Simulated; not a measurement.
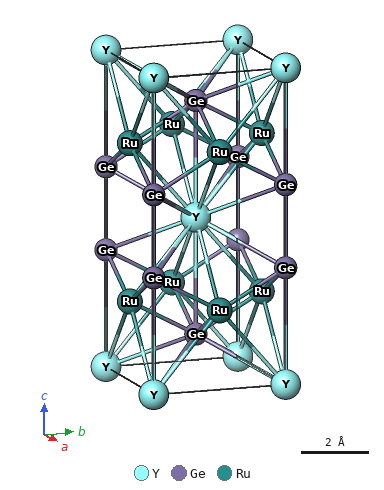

Ball-and-stick representation of a periodic structure, projected slightly off an axis. The box is the conventional unit cell; atoms on or close to its faces, edges and corners are drawn wherever they repeat.

Counted as bonded: Ge–Ge up to 2.78 Å, Ge–Ru up to 3.05 Å, Ge–Y up to 4.03 Å, Ru–Y up to 3.73 Å (cut-off distances).

### Formula?

YGe2Ru2. The cell holds 2 Y, 4 Ge, 4 Ru, counting shared atoms by their share.

### Name the structure type.

ThCr₂Si₂ type.

### Describe the coordination of Y.

Each Y has ten Ge and eight Ru (about 3.3 to 3.6 Å to Ge, 3.2 Å to Ru). Some metal-metal contacts may not be counted.

The cell started as a structure as deposited in the Crystallography Open Database. It is drawn as it came out of a relaxation with DFT r2SCAN, scalar-relativistic, plane waves, PAW.

A run of the r2SCAN cell relaxation behind this (5 atoms in its input) took 7.1 min on one thread of Arm Neoverse V1, with a peak memory of 1.2 GiB. The host was shared, so the time is rough. The program was a development build.
